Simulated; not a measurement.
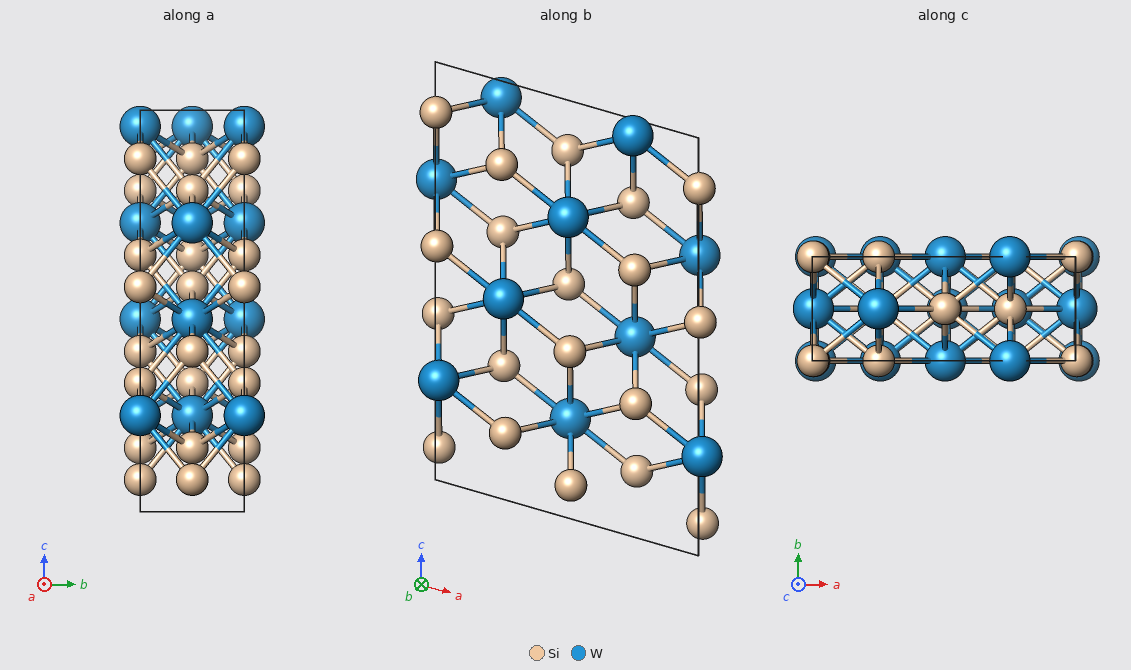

Crystal structure, ball-and-stick style, seen along the a axis, along the b axis and along the c axis. The frame is the conventional unit cell; atoms at its boundary are shown with their periodic copies.

The bonds drawn are Si–W up to 3.31 Å (cut-off distances).

The composition is Si2W.

> What does the coordination shell of W look like?

Each W has ten Si. Some metal-metal contacts may not be counted.

> Describe the bonded network.

The bonds build a three-dimensional framework.

The initial geometry was a structure as deposited in the Crystallography Open Database. The crystal was then opened or pressed together across a cut. It was run through an electronic-structure code as a DFT input.

At this level of theory the run's own cell isn't at rest (stretched, at -5 GPa and force components up to 1.9 eV/Å), so its distances can differ from those at equilibrium, the more so the softer the solid.

Time and hardware: the PBE single point behind this (12 atoms in its input) took 2.1 min on 2 threads of virtual AMD Turin (Zen 5), with a peak memory of 2.1 GiB. The host was shared, and the program was a development build.
